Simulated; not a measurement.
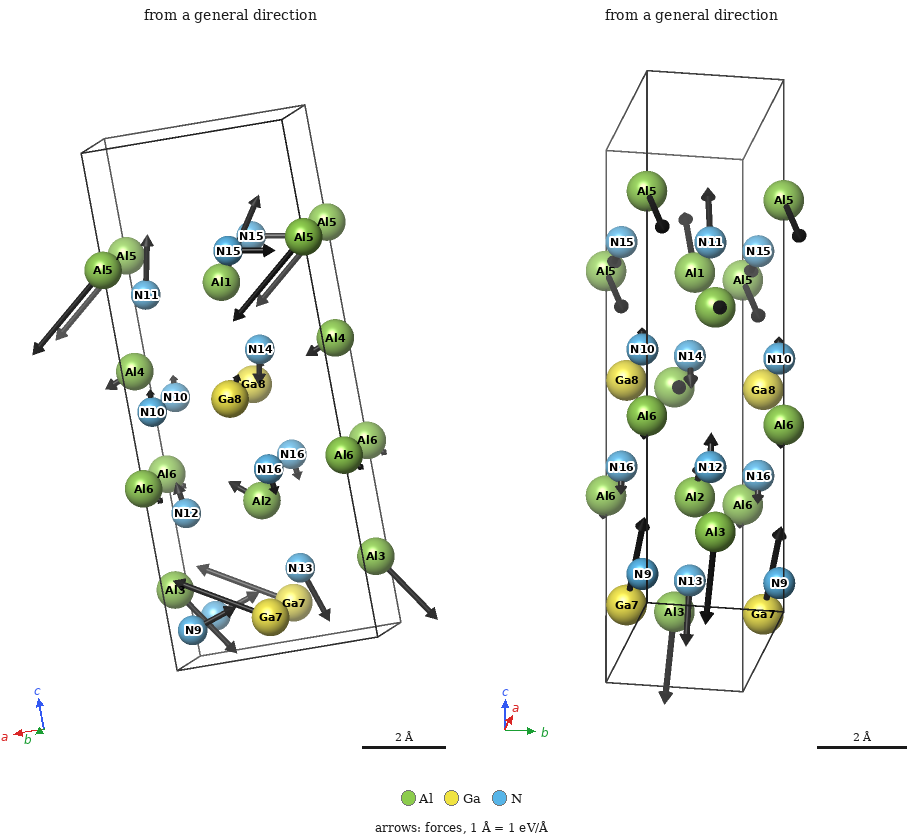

Spheres-only representation of a periodic structure, projected from two general directions. The wireframe shows the simulation cell. The arrows are the computed forces on the atoms.

System: Al3GaN4. Method: DFT PBEsol, scalar-relativistic, plane waves, PAW; E_cut = 420 eV, a 5×7×2 sampling of the Brillouin zone, Gaussian smearing of 0.05 eV, no spin polarisation.

> Are the atoms in equilibrium?

No. The atoms still feel forces of up to about 2.3 eV/Å, far above a usual threshold of 0.01 to 0.03 eV/Å.

Provenance: a structure listed in the Materials Project. The crystal was then opened or pressed together across a cut. The program was used for an electronic-structure calculation on it.

Cost: the PBEsol single point behind this (16 atoms in its input) needed 7.4 s (wall time) on 2 threads of Intel Xeon 6975P-C (Granite Rapids), with a peak memory of 0.59 GiB. The host was shared, and the program was a development build.
